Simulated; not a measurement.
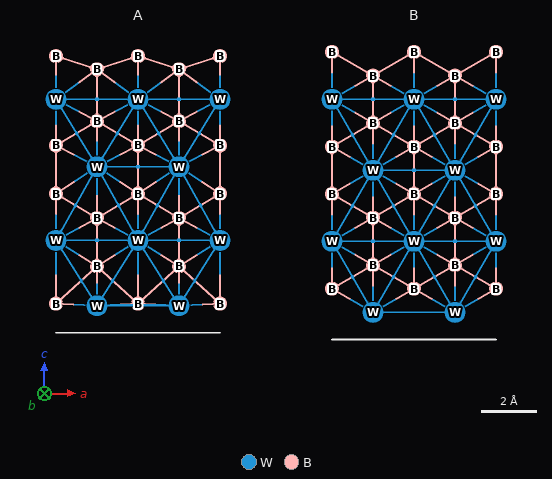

Two geometries of a slab of composition B2W (cut from the P6/mmm phase), drawn at one scale. One is the start of a relaxation, the other its converged end. The picture is a ball-and-stick view of the 2 × 1 repeat of the cell, outlined in the plane, without the vacuum, seen along the b axis.

Level of theory: DFT PBE, scalar-relativistic, plane waves, PAW. (plane-wave cutoff 420 eV; k-point mesh 11 × 10 × 1; occupations gaussian; smearing width 0.1 eV; no spin polarisation; dipole correction; atoms relaxed in a fixed cell; force threshold 0.02 eV/Å; at most 60 steps)

Which one is relaxed?

Structure A is the relaxed one. The slab is the (1 0 0) face of B2W. A B atom moves most relative to the layer's centre: 0.55 Å along the normal (−c). Largest moves by element: B 0.55 Å, W 0.25 Å. The cell doesn't change. Among the contacts that change: B–W 2.423 → 2.872 Å, B–B 1.743 → 2.043 Å, B–W 2.423 → 2.221 Å, W–W 3.020 → 2.836 Å. Among the angles between lasting bonds that change: B–B–B 120.0° → 144.4°, W–B–B 68.9° → 77.9°, W–B–W 88.0° → 93.1°. Over 8 geometry steps the energy falls by 1.520 eV per cell of the calculation. Largest force component: 3.3 eV/Å at the start, 0.009 eV/Å at the end. Cost: 4.9 min on 2 threads of Arm Neoverse V1, on a shared host, peak memory 0.7 GiB.
